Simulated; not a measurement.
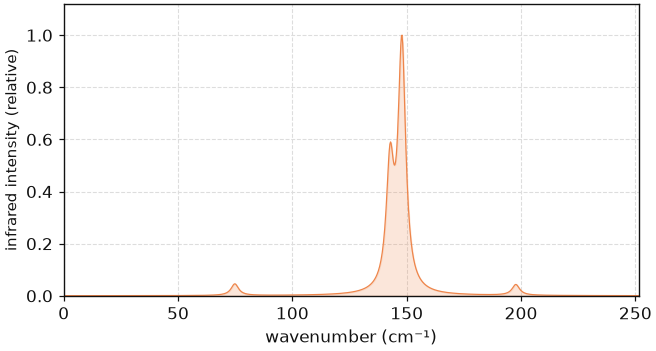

Computed with an electronic-structure code: perturbation theory at the zone centre of a relaxed insulator, optical modes (intensities summed over a level), dielectric tensors and Born charges, a negative frequency is imaginary, spin-unpolarised plane waves. Level: PBEsol.

periodic directions 3; potentials PAW; wave cutoff 420 eV; k mesh 6×6×6; PAW set soft_1.

Starting cell:
```
CELL_PARAMETERS angstrom
1.87222 1.08092 6.15302
-1.87222 1.08092 6.15302
0.00000 -2.16185 6.15302
ATOMIC_POSITIONS crystal
Ba 0.00000 0.00000 0.00000
Sr 0.50000 0.50000 0.50000
O 0.75500 0.75500 0.75500
O 0.24500 0.24500 0.24500
```

Figure. Infrared spectrum of the zone-centre phonons for BaSrO₂, space group R-3m (No. 166). Lines are broadened by Lorentzians of 4 cm⁻¹ full width; the spectrum is scaled to its strongest line. These are zero-field (TO) frequencies; inactive modes don't show.

The strongest infrared line is at 147.9 cm⁻¹, followed by 142.7 (49 % of it).

Limits of the calculation: pseudo functional mismatch.

Input of the run:
```
crystal:
  lattice:
    - [1.8722164447, 1.0809246683, 6.1530181987]
    - [-1.8722164447, 1.0809246683, 6.1530181987]
    - [0.0, -2.1618493367, 6.1530181987]
  atoms:
    - { symbol: Ba, position: [0.0, 0.0, 0.0] }
    - { symbol: Sr, position: [0.5, 0.5, 0.5] }
    - { symbol: O, position: [0.7549962892, 0.7549962892, 0.7549962892] }
    - { symbol: O, position: [0.2450037108, 0.2450037108, 0.2450037108] }
kpoints:
  mp_grid: { grid: [6, 6, 6] }
hamiltonian:
  xc: pbesol
  pseudopotentials: { paw: { folder: soft_1 } }
scf:
  occupations: { method: fixed }
phonons:
  method: dfpt
  dielectric: true
  qpoints: [[0, 0, 0]]
  rigid_motions: translations
```

Run as:
```bash
dft run input.yaml --threads 2 --pin off --max-ram 2211MiB --backend cpu --events-out ev --progress --plain --runs-dir out
```

The PBEsol phonon run behind this took 3.4 min of wall time on 2 threads of Arm Neoverse N1, with a peak memory of 0.84 GiB. The host was shared with other jobs. The program was a development build.
